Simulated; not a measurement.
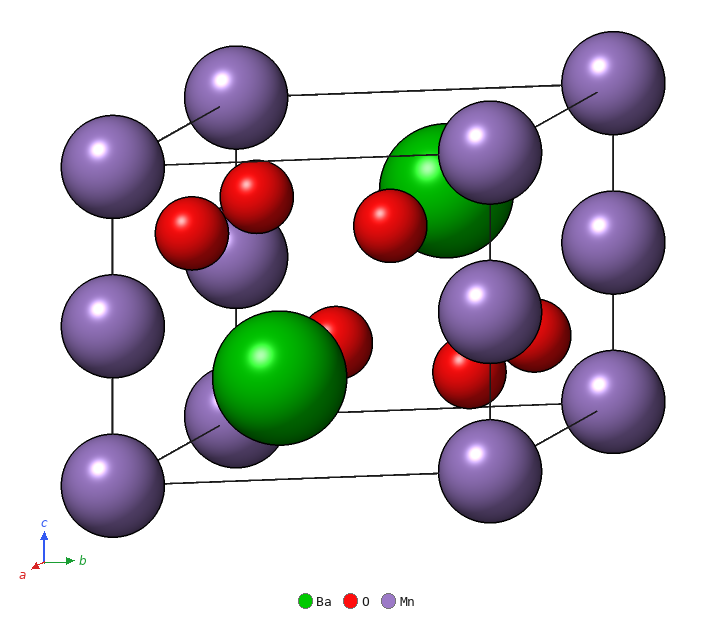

Spheres-only drawing of the structure, looking slightly off an axis. Atoms at the boundary of the simulation cell (the box) are drawn once for each face, edge or corner they touch.

```yaml
crystal:
  lattice:
    - [5.64421, 0.00000, 0.00000]
    - [-2.82210, 4.88803, 0.00000]
    - [0.00000, 0.00000, 4.76397]
  atoms:
    - { symbol: Ba, position: [0.33330, 0.66670, 0.75000] }
    - { symbol: Ba, position: [0.66660, 0.33330, 0.25000] }
    - { symbol: O, position: [0.15800, 0.31600, 0.25000] }
    - { symbol: O, position: [0.84200, 0.15800, 0.75000] }
    - { symbol: O, position: [0.68400, 0.84200, 0.25000] }
    - { symbol: O, position: [0.84200, 0.68400, 0.75000] }
    - { symbol: O, position: [0.15800, 0.84200, 0.25000] }
    - { symbol: O, position: [0.31600, 0.15800, 0.75000] }
    - { symbol: Mn, position: [0.00000, 0.00000, 0.00000] }
    - { symbol: Mn, position: [0.00000, 0.00000, 0.50000] }
```

All computed values are from DFT, PAW plane waves, r2SCAN. Settings: plane waves up to 500 eV, the zone sampled with 7×7×7 points, Fermi-Dirac smearing of 0.1 eV, no spin polarisation (a spin-restricted run, not always the ground state).

**How are the electrons shared out in a Bader analysis?**

Ba +1.64 e; Mn +1.68 e; O -1.11 e.

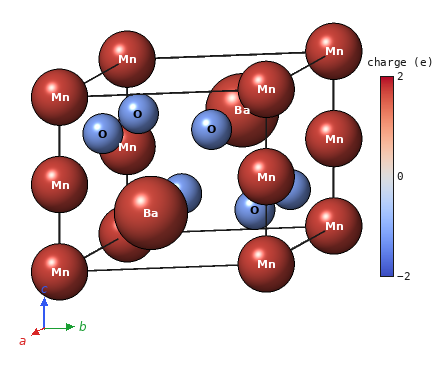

The atoms coloured by those charges.

Shown is a structure as deposited in the Crystallography Open Database, scaled to 97.4 % of the listed volume, as it stood before any relaxation. An electronic-structure calculation with the program was run on it.

At this level of theory the cell isn't at rest (stretched, at -8 GPa and force components up to 2.2 eV/Å), so its distances can differ from those at equilibrium, the more so the softer the solid.

Time and hardware: the run behind this (10 atoms in its input) took 1.7 min on one thread (processor not recorded). The program was a development build.
